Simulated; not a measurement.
Given this structure:

```
Hf O
1.0
     5.26728    0.00000    0.00000
     0.00000    5.33685    0.00000
    -0.89593    0.00000    5.37978
Hf O
4 8
Cartesian
  0.7936 2.4060 3.8322
  3.1298 5.0744 4.2375
  3.5778 2.9308 1.5476
  1.2416 0.2624 1.1423
  1.5642 3.9536 5.1659
  2.3592 1.2852 2.9038
  2.8072 1.3833 0.2139
  2.0121 4.0517 2.4760
  0.0102 1.7188 1.9296
  4.8091 4.3873 0.7602
  4.3611 3.6180 3.4501
  -0.4378 0.9496 4.6195
```

Q: Give a crystallographic description of this input.

A: The compound is HfO2. The symmetry is that of P2_1/c (No. 14), on a primitive monoclinic lattice. The cell has 12 atoms, namely 4 Hf, 8 O. About every Hf there are seven O at 2.06 to 2.46 Å. O takes two kinds of site: 4e with four Hf in a distorted tetrahedral arrangement at 2.14 to 2.46 Å; 4e with three Hf at 2.06 to 2.17 Å. Some metal-metal contacts may not be counted. The bonds build a three-dimensional framework.

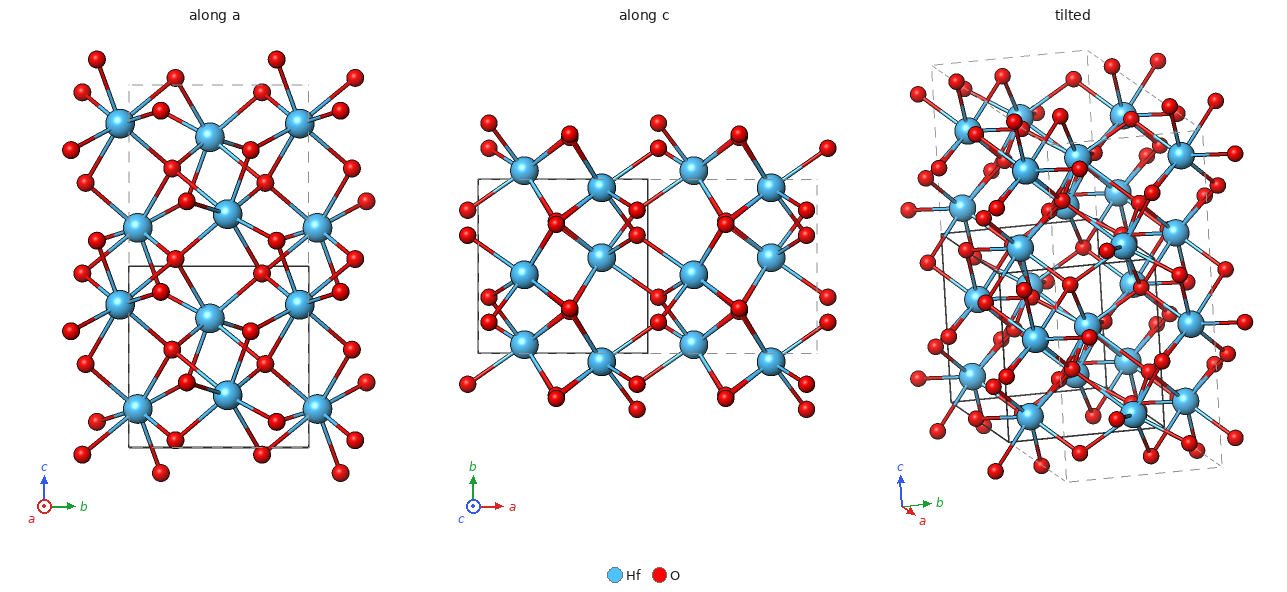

View along the a axis, along the c axis and slightly off an axis, drawn as a ball-and-stick model. The solid frame is a single conventional unit cell within a 2×1×2 block. Some atoms of the next cells are drawn as well.

The starting point was a structure listed in the Materials Project. The cell was then strained or its atoms displaced on purpose. The program was used for an electronic-structure calculation on it.

At this level of theory the cell isn't at rest (stretched, at -10 GPa), so its distances can differ from those at equilibrium, the more so the softer the solid.

The PBE single point behind this (12 atoms in its input) took 5.3 s of wall time on one NVIDIA H100 GPU, with 2 threads of AMD EPYC 7R13 (Zen 3). The host was shared with other jobs. The program was a development build.
